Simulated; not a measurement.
Single-point calculation of SiO2

- system: SiO2 (P6₂22, 9 atoms in the cell)
- method: DFT, PBE, plane waves, PAW, spin-polarised

The structure derives from an entry of the Crystallography Open Database. Some settings of this run were made unusual or wrong on purpose.

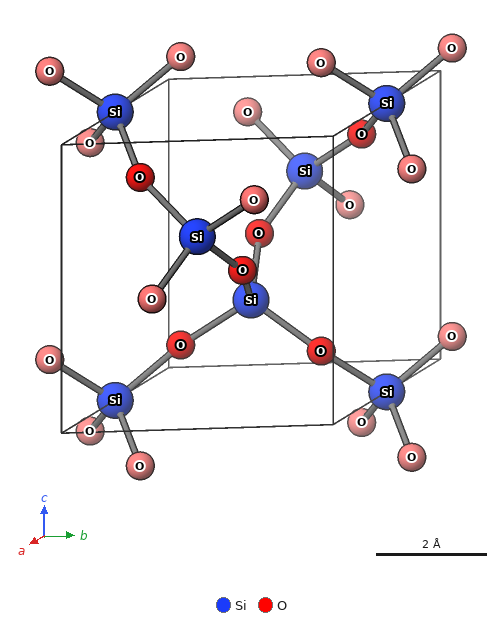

Fig. 1: The structure (ball-and-stick view of the cell of the calculation, seen slightly off an axis; neighbours outside the cell are drawn fainter).

### Input
```yaml
crystal:
  lattice:
    - [4.97333706, 0.0, 0.0]
    - [-2.48666853, 4.30704048, 0.0]
    - [0.0, 0.0, 5.43197333]
  atoms:
    - { symbol: Si, position: [0.5, 0.0, 0.0] }
    - { symbol: Si, position: [0.5, 0.5, 0.33333] }
    - { symbol: Si, position: [0.0, 0.5, 0.66667] }
    - { symbol: O, position: [0.4157, 0.20785, 0.16667] }
    - { symbol: O, position: [0.20785, 0.4157, 0.5] }
    - { symbol: O, position: [0.79215, 0.20785, 0.83334] }
    - { symbol: O, position: [0.5843, 0.79215, 0.16667] }
    - { symbol: O, position: [0.79215, 0.5843, 0.5] }
    - { symbol: O, position: [0.20785, 0.79215, 0.83334] }
  symmetry: { tolerance: 0.0003 }
kpoints:
  mp_grid: { grid: [4, 4, 4], shift: [0, 0, 0] }
magnetization:
  spin_polarized: true
  initial_magnetization: 7
scf:
  occupations: { method: methfessel_paxton, width: 0.0156 }
  max_iter: 50
hamiltonian:
  pseudopotentials: { kind: paw }
  xc: pbe
basis:
  ecutwfc: 420
output:
  forces: true
  stress: true
  eigenvalues: true
```

Machine: 1 thread of Arm Neoverse V2, 24 GiB of memory available, shared host.

Run as:
```bash
dft run input.yaml --threads 1 --pin off --max-ram 2560MiB --backend cpu --events-out ev --progress --plain --runs-dir out
```

### The program's output
```
Warning: the atoms were moved onto the symmetric positions of the space group found under crystal.symmetry.tolerance 3.0e-4 (fractional; no operation is sought that the atoms, as they stand in a round, miss by more than twice it, and no atom is moved by as much as it), and the run uses the moved positions. Before a round's move an operation carried an atom to 6.04e-5 Å from where it should land, the largest such distance. Atom 5 (counting from 0) moved farthest, by 3.62e-5 Å; the longest move in fractions of the cell, of whichever atom, is 0.02 of the tolerance, in 1 round. To run the atoms as typed, lower crystal.symmetry.tolerance until the operations that they miss are no longer found, or set crystal.symmetry.detect: false (a key that needs symmetry detection or time reversal refuses this as the deck is read). The positions used, in the order of the run's atom list: position: [0.5, 0.0, -3.495154401902782e-17]; position: [0.5, 0.5, 0.3333333333333333]; position: [0.0, 0.5, 0.6666666666666666]; position: [0.4157, 0.20785, 0.1666666666666666]; position: [0.20785, 0.4157, 0.5]; position: [0.79215, 0.20785, 0.8333333333333334]; position: [0.5843, 0.79215, 0.1666666666666666]; position: [0.79215, 0.5843, 0.5]; position: [0.20785, 0.79215, 0.8333333333333334]; The lattice was moved too: crystal.lattice misses the space group found at crystal.symmetry.tolerance 3.0e-4 in a digit that the deck types, which is why this is a warning: making the lattice exact moves one of its numbers by a whole unit of that number's last typed decimal, or more. The operation that it misses by the most changes a squared length by the fraction 1.71e-6. The run uses the lattice that is a stretch of the typed one, with no rotation, onto the one that keeps every operation to a double's rounding (on a very oblique basis the stretch itself rounds by more); the deck's lattice vector that moved farthest moved by 2.45e-6 Å. To run the lattice as typed, set crystal.symmetry.tolerance under 1.70e-6, the least fraction by which an operation that the lattice misses changes a squared length (the same key also sets how far an atom may lie from its image, so lowering it can lose operations that the atoms keep only within it), or set crystal.symmetry.detect: false, as for the atoms. crystal.lattice made exact, in Å and degrees: [[4.973339510539219, 0.0, 0.0], [-2.4866697552696095, 4.307038357771829, 0.0], [0.0, 0.0, 5.43197333]]. Pasted over the deck's crystal.lattice, beside positions in fractional coordinates, it runs the same cell (given as lengths and angles, that cell in the form's own orientation, a rigid turn of the misfit's size from the one run here, for which a checkpoint.post_process_only pass over this run's state can be refused: where this run relaxes nothing, give such a pass this deck's own crystal.lattice, as typed; behind a relaxation, as crystal.lattice, the state's own cell, identity.cell in its checkpoint.json), and a matrix so pasted ends this notice, except on a very skew basis of the lattice, where the rounding of the pasted numbers themselves can read as a misfit: the cell is then moved again, and that move is told again. The lattice as run is in this notice's lattice.as_run_ang field (Run.prep()["deck_notices"] in Python, the deck_notice line of an events file, deck_notices of dft run --dry-run=json, or deck_notices in record.json in the deck's checkpoint.write directory).
Engine: dft, aarch64-unknown-linux-gnu
Pseudopotentials: kind: paw
Pseudopotential: Si, paw, valence charge 4, recommended cutoff 420 eV (normal), Si.paw
Pseudopotential: O, paw, valence charge 6, recommended cutoff 420 eV (normal), O.paw
Functional definition: PBE
  parameter kappa = 0.804
  parameter beta = 0.06672455060314922
  exchange = pbe_x(kappa = kappa, mu = beta*pi^2/3)
  correlation = pbe_c(beta = beta)
Crystal: 9 atoms, lattice volume = 116.355 Å³
Basis set: ecut = 420 eV, 2257 PW (Γ), exchange–correlation on 72×72×80 points (8 copies of the dense FFT grid, shifted against one another)
Bands: 37, of which v1, the nominal top of the filled ones, is band 24 counted from 1 (23 counted from 0)
Symmetry: 12 space group operations
Space group: P6222 (ITA 180), of the structure as read, at distance tolerance 1.5e-3 Å
Magnetic group: BNS 180.167 (UNI 1397), of the structure as read, at distance tolerance 1.5e-3 Å
k-points: 12 of 64
Non-local potential: Si, projectors of the file, l = 0: 2, l = 1: 2, l = 2: 2
Non-local potential: O, projectors of the file, l = 0: 2, l = 1: 2, l = 2: 1
PAW form: soft (Blöchl's): semilocal exchange-correlation on the pseudo side does not see the compensation charge
PAW one-centre angular grid: Si, 110 points (default); XC on 64 Gauss nodes
PAW one-centre angular grid: O, 110 points (default); XC on 64 Gauss nodes
Initial density: superposition of atomic densities (chi_scale 0.1, normalization cell, long waves kept (reshape's long-wave potential 0.02 eV rms))
Starting moments: Σ|m| = 7 μB on 9 of 9 sites
Initial wavefunctions: pseudopotential atomic-orbital guess
Functional: x = pbe(κ = 0.804, μ = 0.2195149727645171), c = pbe(β = 0.06672455060314922)
SCF iter   1: F=—  HF=-5290.588459 eV  |F-HF|=—  |Δ(HF+E_count)|=         —  Δρ=5.48e-2 (↑4.20e-2 ↓5.48e-2)  dr2=5.83e0  dr2_m=5.49e-1  M=7.000 μB ∫|m|=7.000 μB  β_m=1.00  ethr=3.10e-3  ⟨swp⟩=7.9  Hψ=4739  notcnv=0
preconditioner: auto → Resta (q_TF=auto, 2.354 Å⁻¹)  ε∞=3.3  [insulator: Δε(μ)=0.030 eV  Ē_g=13.516 eV  σ=0.016 eV  W_gap=0.59  n_scr=22 (ndim 8)  ℏωp=20.7 eV  f_vac=0.001  D(μ)=17.47/eV (n_scr^D=278)  ε∞_Penn≈3.3]
spin=Collinear: Resta preconditioning applied to the charge; magnetization (m = ρ↑ − ρ↓) channel mixes plain (no charge-response kernel on spin).
SCF iter   2: F=—  HF=-5322.733425 eV  |F-HF|=—  |Δ(HF+E_count)|=         —  Δρ=9.84e-2 (↑4.32e-2 ↓9.84e-2)  dr2=1.08e1  dr2_m=3.63e0  M=0.000 μB ∫|m|=0.508 μB  β_m=0.30  ethr=3.10e-3  ⟨swp⟩=2.9  Hψ=1868  notcnv=0  defer=117
Mixer restart at iter 2: flushing history
SCF iter   3: F=—  HF=-5321.234871 eV  |F-HF|=—  |Δ(HF+E_count)|=    1.50e0  S|Δr|=    0.00e0  Δρ=5.77e-2 (↑3.80e-2 ↓5.77e-2)  dr2=2.87e0  dr2_m=1.88e0  M=0.000 μB ∫|m|=0.373 μB  β_m=0.30  ethr=3.10e-3  ⟨swp⟩=3.1  Hψ=1659  notcnv=0  defer=117
SCF iter   4: F=—  HF=-5321.144279 eV  |F-HF|=—  |Δ(HF+E_count)|=   9.06e-2  S|Δr|=    0.00e0  Δρ=3.75e-2 (↑3.75e-2 ↓2.85e-2)  dr2=4.25e-1  dr2_m=9.76e-1  M=0.000 μB ∫|m|=0.281 μB  β_m=0.30  ethr=3.10e-3  ⟨swp⟩=2.6  Hψ=1660  notcnv=0  defer=157
SCF iter   5: F=—  HF=-5321.446906 eV  |F-HF|=—  |Δ(HF+E_count)|=   3.03e-1  S|Δr|=    0.00e0  Δρ=2.23e-2 (↑2.06e-2 ↓2.23e-2)  dr2=1.70e-2  dr2_m=4.89e-1  M=0.000 μB ∫|m|=0.217 μB  β_m=0.30  ethr=8.86e-4  ⟨swp⟩=3.0  Hψ=1517  notcnv=0  defer=159
SCF iter   6: F=—  HF=-5321.585154 eV  |F-HF|=—  |Δ(HF+E_count)|=   1.38e-1  S|Δr|=    0.00e0  Δρ=1.58e-2 (↑1.53e-2 ↓1.58e-2)  dr2=6.92e-3  dr2_m=2.55e-1  M=0.000 μB ∫|m|=0.166 μB  β_m=0.30  ethr=3.54e-5  ⟨swp⟩=2.8  Hψ=1413  notcnv=0  defer=159
SCF iter   7: F=—  HF=-5321.667691 eV  |F-HF|=—  |Δ(HF+E_count)|=   8.25e-2  S|Δr|=    0.00e0  Δρ=1.13e-2 (↑1.13e-2 ↓1.10e-2)  dr2=2.31e-4  dr2_m=1.33e-1  M=0.000 μB ∫|m|=0.130 μB  β_m=0.30  ethr=1.44e-5  ⟨swp⟩=3.1  Hψ=1612  notcnv=0  defer=159
SCF iter   8: F=—  HF=-5321.699227 eV  |F-HF|=—  |Δ(HF+E_count)|=   3.15e-2  S|Δr|=    0.00e0  Δρ=8.15e-3 (↑8.11e-3 ↓8.15e-3)  dr2=6.80e-5  dr2_m=7.05e-2  M=0.000 μB ∫|m|=0.099 μB  β_m=0.30  ethr=4.80e-7  ⟨swp⟩=2.7  Hψ=1669  notcnv=0  defer=159
Mixer restart at iter 8: flushing history
spin-set hold released at iteration 8 (site moments contracting): the magnetisation degrees of freedom join the quasi-Newton model from the next iteration; the mixer history was flushed
SCF iter   9: F=—  HF=-5321.715581 eV  |F-HF|=—  |Δ(HF+E_count)|=   1.64e-2  S|Δr|=    0.00e0  Δρ=5.95e-3 (↑5.91e-3 ↓5.95e-3)  dr2=4.19e-5  dr2_m=3.75e-2  M=0.000 μB ∫|m|=0.076 μB  β_m=0.65  ethr=1.42e-7  ⟨swp⟩=3.4  Hψ=2070  notcnv=0  defer=159
SCF iter  10: F=—  HF=-5321.733548 eV  |F-HF|=—  |Δ(HF+E_count)|=   1.80e-2  S|Δr|=    0.00e0  Δρ=2.24e-4 (↑2.24e-4 ↓2.02e-4)  dr2=2.30e-6  dr2_m=4.78e-5  M=0.000 μB ∫|m|=0.008 μB  β_m=0.82  ethr=8.73e-8  ⟨swp⟩=3.0  Hψ=2160  notcnv=0  defer=159
SCF iter  11: F=—  HF=-5321.733592 eV  |F-HF|=—  |Δ(HF+E_count)|=   4.32e-5  S|Δr|=    0.00e0  Δρ=7.92e-5 (↑5.86e-5 ↓7.92e-5)  dr2=7.52e-7  dr2_m=4.98e-6  M=0.000 μB ∫|m|=0.003 μB  β_m=0.91  ethr=4.80e-9  ⟨swp⟩=2.5  Hψ=1476  notcnv=0  defer=159
SCF iter  12: F=—  HF=-5321.733599 eV  |F-HF|=—  |Δ(HF+E_count)|=   6.99e-6  S|Δr|=    0.00e0  Δρ=2.48e-5 (↑2.48e-5 ↓1.36e-5)  dr2=1.02e-6  dr2_m=5.18e-8  M=0.000 μB ∫|m|=0.000 μB  β_m=0.76  ethr=1.57e-9  ⟨swp⟩=2.7  Hψ=1484  notcnv=0  defer=159
SCF iter  13: F=—  HF=-5321.733598 eV  |F-HF|=—  |Δ(HF+E_count)|=   2.53e-7  S|Δr|=    0.00e0  Δρ=5.00e-6 (↑4.20e-6 ↓5.00e-6)  dr2=1.94e-8  dr2_m=1.93e-8  M=0.000 μB ∫|m|=0.000 μB  β_m=0.88  ethr=2.08e-10  ⟨swp⟩=12.5  Hψ=5500  notcnv=0
SCF iter  14: F=-5321.733598 eV  HF=-5321.733598 eV  |F-HF|=1.32e-9  |Δ(HF+E_count)|=   5.58e-8  S|Δr|=    0.00e0  Δρ=3.47e-7 (↑3.47e-7 ↓3.25e-7)  dr2=7.76e-10  dr2_m=3.61e-11  M=0.000 μB ∫|m|=0.000 μB  ethr=4.03e-11  ⟨swp⟩=4.9  Hψ=2824  notcnv=0
SCF 1 converged in 14 iterations: F = -5321.733598 eV  dr2 = 7.76e-10
  greatest PAW one-centre occupation: 0.865 electrons in one spin orbital (limit 2), on the O atom at site 7 (counted from 0), in its partial waves of l = 0
```

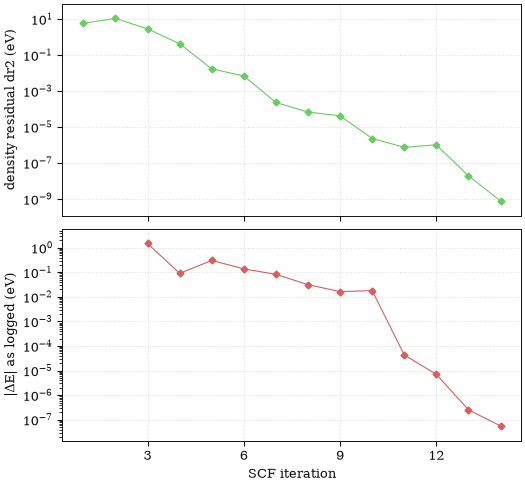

Fig. 2: Convergence of the self-consistent field: density residual dr2 and size of the energy change against the SCF iteration. The residual falls almost steadily, with no more than small rises.

```
WARN: the starting moments were not kept: the SCF closed with an absolute magnetisation of 4.7e-6 μB, where they sum to 7 μB in size (9 sites). That is at most 0.1 of that sum. Measured as dr2_m measures the in/out step, that magnetisation stands 1.4e-12 eV from none, at or under the dr2_threshold of 1.0e-7 eV: it is no larger than a step whose dr2_m would equal this threshold. The system may hold no moment; this SCF shows only that its start led to no more than that. To try another start: raise the starting moments (crystal.atoms[].spin, magnetization.per_species, magnetization.initial_magnetization, or on a non-collinear deck that types none of these the spinor_matrix: blocks that start its atoms; where the total moment is fixed, keep their sum and leave initial_magnetization as it is; typed ones take the place of any that the run laid by itself, positive ones on a crystal's lanthanoids without a Hubbard term where scf.initial_density.shell_occupations: [] is typed) or, if the notice of its spin-set hold's release reads "site moments contracting" or "site moments show no strong build", lengthen the hold (scf.mixing.spin_hold: { on: { confirm: 4 } }). Each may lead to a state that holds a moment. A second SCF, from the converged charge density, with the starting moments and any scf.initial_density.shell_occupations laid on it anew, would have followed, and was not run: the deck does not ask for one (magnetization.retry_lost_moments is false, the default). To let it run, set magnetization.retry_lost_moments: true and run the deck again, where that key's refused combinations let it; where memory then withholds it, that run's warning says so.
this state was not tested for a lower state beside it, because cold or Methfessel-Paxton smearing, or corrected tetrahedra, fill the levels in a way that the test cannot read (fill_not_monotonic; see scf.lower_state_search)
SCF converged after 14 iterations
Magnetization: 0.0000 μB (24.0000 up, 24.0000 down)
Absolute magnetization: 0.0000 μB (∫|ρ↑−ρ↓|, with the PAW one-centre terms)
Spin contamination: 0.0000 ħ² per cell (⟨S²⟩ above its minimum at these occupations)
Per-site moments (μB) at R_I (Å): [(-1.1678164658134495e-7, 0.6518715875367739), (-1.1678164661474006e-7, 0.6518715875367741), (-1.1678164658222899e-7, 0.651871587536774), (1.4425736978389832e-7, 0.651871587536774), (1.4425736972068004e-7, 0.651871587536774), (1.4425736979442218e-7, 0.651871587536774), (1.4425736982810582e-7, 0.6518715875367741), (1.4425736966450535e-7, 0.651871587536774), (1.442573698836217e-7, 0.6518715875367739)]
Free energy (F): -5321.733598 eV
Harris-Foulkes:  -5321.733598 eV  (|F-HF|=1.32e-9)
Internal energy: -5321.733598 eV  (E = F + TS)
E sigma→0 (E₀):  -5321.733598 eV
Fermi energy:    5.328508 eV
Step filling:    the computed levels leave a gap of 5.9978 eV = 384.5 smearing widths at the electron count; against every level under it full and every level over it empty, smearing changes F+E_penalty+E_count by +0.00e0 meV and its σ→0 estimate by +0.00e0 meV
--- Per-component energies (eV) ---
  E_band       = -226.095869
  E_kinetic    = 1220.794526
  E_local      = -3137.255085  (includes V_loc(G=0)·N_el)
  E_nonlocal   = 364.652540
  E_hartree    = 1136.812885
  E_xc         = -615.874139
  E_vxc        = -715.204927  (∫ρ·V_xc dr)
  E_paw        = -2496.449932  (= ΣΔE_a)
  E_vpaw       = -232.723871  (= ΣTr[D̂ρ^β])
  E_aug_tail   = 0.015843  (compensation charges beyond the density's cutoff)
  E_ewald      = -1794.430236
  E_smearing   = -0.000000  (= −TS)
  E_closure    = 0.000000  (closes the sum)
  Σ components = -5321.733598   (vs F -5321.733598, Δ=0.00e0)
--- Forces (eV/Å), atoms counted from 1 ---
  atom   1  Si    -0.00000000     0.00000000    -0.00000000
  atom   2  Si     0.00000000    -0.00000000    -0.00000000
  atom   3  Si     0.00000000     0.00000000     0.00000000
  atom   4  O     -0.56043281    -0.32356604     0.00000000
  atom   5  O      0.00000000    -0.64713207    -0.00000000
  atom   6  O      0.56043281    -0.32356604    -0.00000000
  atom   7  O      0.56043281     0.32356604     0.00000000
  atom   8  O     -0.00000000     0.64713207     0.00000000
  atom   9  O     -0.56043281     0.32356604    -0.00000000
  max |Σ_I F_I| component: 1.11e-16 eV/Å
--- Stress (GPa, compression-positive) ---
       16.183266       0.000000       0.000000
        0.000000      16.183266      -0.000000
        0.000000      -0.000000      16.359287
  P = ⅓ Tr σ = 16.2419 GPa (162.419 kbar)
--- Band table (eV; the first three rows and the last of 24) ---
  k-point 0 ↑: bands = ["-17.3715", "-15.8051", "-15.8051", "-15.1597", "-15.1187", "-15.1187", "-6.3133", "-6.3133", "-3.5306", "-3.2182", "-3.1234", "-3.1234", "-0.7517", "-0.7121", "-0.7121", "-0.3532", "0.5266", "0.5332", "0.5332", "1.2765", "1.2765", "1.8275", "1.8275", "2.1281", "8.3274", "11.6009", "11.6009", "11.8931", "11.8931", "13.2818", "13.7788", "14.9674", "16.0571", "16.0571", "16.3389", "16.3389", "16.3935"]
  k-point 1 ↑: bands = ["-17.2512", "-16.3926", "-15.3047", "-15.1523", "-15.1229", "-15.1205", "-7.1993", "-5.1835", "-3.6019", "-3.5191", "-3.4512", "-2.6172", "-0.7613", "-0.6205", "-0.4871", "-0.1773", "0.2415", "0.4235", "0.4931", "0.5843", "1.2987", "1.8313", "2.1988", "2.2495", "8.8889", "11.2477", "11.3690", "11.8401", "12.5264", "13.4977", "13.6784", "14.7029", "15.4861", "15.6147", "15.6743", "15.9297", "16.2170"]
  k-point 2 ↑: bands = ["-16.9073", "-16.9073", "-15.1361", "-15.1361", "-15.1221", "-15.0999", "-7.5416", "-4.1400", "-4.1400", "-3.6650", "-3.6650", "-2.3517", "-0.5286", "-0.5286", "-0.3603", "0.0259", "0.0259", "0.1627", "0.1627", "0.4017", "1.0832", "2.0433", "2.3235", "2.3235", "10.1929", "10.1929", "11.0286", "12.5287", "12.5287", "13.1098", "14.6516", "14.6516", "14.8651", "14.8651", "15.0105", "15.3650", "16.2405"]
  k-point 11 ↓: bands = ["-16.8442", "-16.4112", "-15.8487", "-15.1664", "-15.1552", "-15.1333", "-6.2953", "-5.2117", "-4.5818", "-3.1472", "-3.0888", "-2.7952", "-1.0500", "-0.8794", "-0.4997", "-0.0446", "0.1051", "0.4093", "0.9805", "1.1211", "1.2999", "1.5293", "1.7643", "1.8114", "11.4946", "11.5971", "12.1374", "12.2878", "12.6084", "12.8171", "13.2723", "13.7450", "14.0419", "14.3284", "14.6608", "14.6618", "15.8514"]
```

### Outcome

- outcome: converged
- space group (tolerance 0.01 Å): P6₂22 (180)
- electrons treated: 48
- free energy: −5321.7336 eV
- Fermi energy: 5.329 eV
- gap on the k-point mesh: 6.00 eV
- net moment of the cell: 0.00 μB
- integrated absolute moment: 0.00 μB
- pressure: 16.24 GPa
- largest force (length of the vector): 0.647 eV/Å
- wall time: 14 s
- peak memory: 0.35 GiB

### Remarks

The input was spoiled on purpose: a spin that needn't suit the system (`magnetization`). It hardly changed the energy here: the run converged to that of the sound run within 1 meV per atom. The program warns: starting moments were lost or changed; no lower state was ruled out; the structure was made exactly symmetric.
